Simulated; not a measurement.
The calculation's input:

```
crystal:
  lattice:
    - [5.1931501926, 0.0, 0.0]
    - [-2.5965750963, 4.6554195864, 0.0]
    - [0.0, 0.0, 27.5054126942]
  atoms:
    - { symbol: Hf, position: [0.0931026422, 0.1862052845, 0.2726736037] }
    - { symbol: Hf, position: [0.4068973578, 0.8137947155, 0.2726736037] }
    - { symbol: Hf, position: [0.75, 0.5, 0.3257848251] }
    - { symbol: Si, position: [0.25, 0.0, 0.3573009394] }
    - { symbol: Si, position: [0.75, 0.0, 0.3573009394] }
    - { symbol: Hf, position: [0.25, 0.5, 0.3888170536] }
    - { symbol: Hf, position: [0.5931026422, 0.1862052845, 0.441928275] }
    - { symbol: Hf, position: [0.9068973578, 0.8137947155, 0.441928275] }
    - { symbol: Hf, position: [0.25, 0.5, 0.4950394965] }
    - { symbol: Si, position: [0.75, 0.0, 0.5265556107] }
    - { symbol: Si, position: [0.25, 0.0, 0.5265556107] }
    - { symbol: Hf, position: [0.75, 0.5, 0.558071725] }
    - { symbol: Hf, position: [0.0931026422, 0.1862052845, 0.6111829464] }
    - { symbol: Hf, position: [0.4068973578, 0.8137947155, 0.6111829464] }
    - { symbol: Hf, position: [0.75, 0.5, 0.6642941679] }
    - { symbol: Si, position: [0.25, 0.0, 0.6958102821] }
    - { symbol: Si, position: [0.75, 0.0, 0.6958102821] }
    - { symbol: Hf, position: [0.25, 0.5, 0.7273263963] }
basis:
  ecutwfc: 420
kpoints:
  mp_grid: { grid: [8, 8, 1] }
hamiltonian:
  xc: pbe
scf:
  occupations: { method: gaussian, width: 0.1 }
output:
  forces: true
  eigenvalues: true
  write_density: true
  write_potential: true
  elf: true
  volumetric_format: npy
efield:
  axis: 3
  dipole_correction: true
  ramp_width: 0.04
```

Command:

```sh
dft run input.yaml --threads 4 --pin off --max-ram 9216MiB --backend cpu --events-out ev --progress --plain --runs-dir out
```

Not relaxed (largest force component 1.3 eV/Å).

Method: DFT PBE, scalar-relativistic, plane waves, PAW.

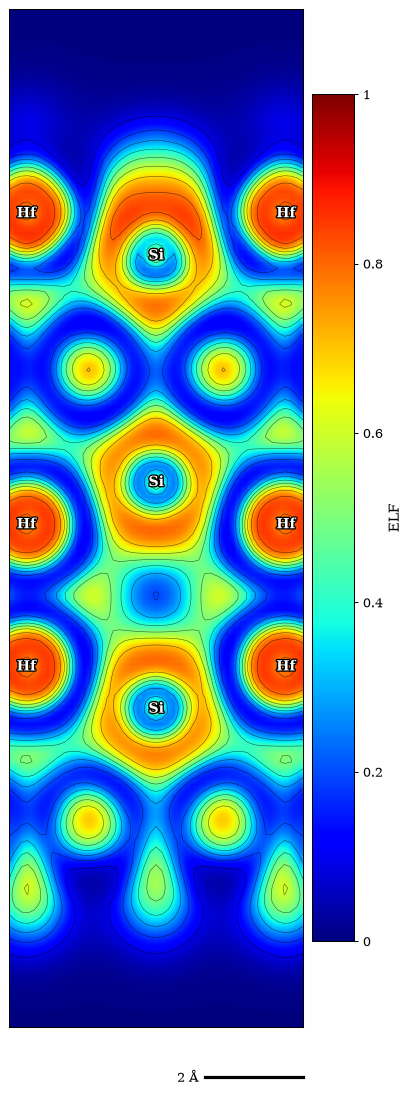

Hf2Si (slab). ELF on the (11̄0) plane of the calculation cell, a cut from vacuum to vacuum.

Core electrons are frozen (PAW), and the valence fields are smoothed inside the atomic spheres.

What do the fields say about this system?

Answer. Atoms in the plane: Si and Hf. Atoms just off the plane (Hf, 0.7 Å away) can leave unmarked features too. Hf–Si (2.80 Å): the ELF peaks at about 0.70 in the valence shell of Si, 0.9 Å from its nucleus, and is about 0.30 at the midpoint. Hf–Hf (2.92 Å): the ELF is about 0.15 at the midpoint; no shared electron pair shows on this line. The features right at Hf lie inside the PAW spheres, where the map follows smoothed inner orbitals and isn't to be read closely.

Metal or insulator at this level of theory?

Answer. It has no gap at the Fermi level in this calculation.

The PBE single point behind this (18 atoms in its input) needed 3.1 min on 4 threads of Arm Neoverse V1, with a peak memory of 3.7 GiB. The host was shared, and the program was a development build.
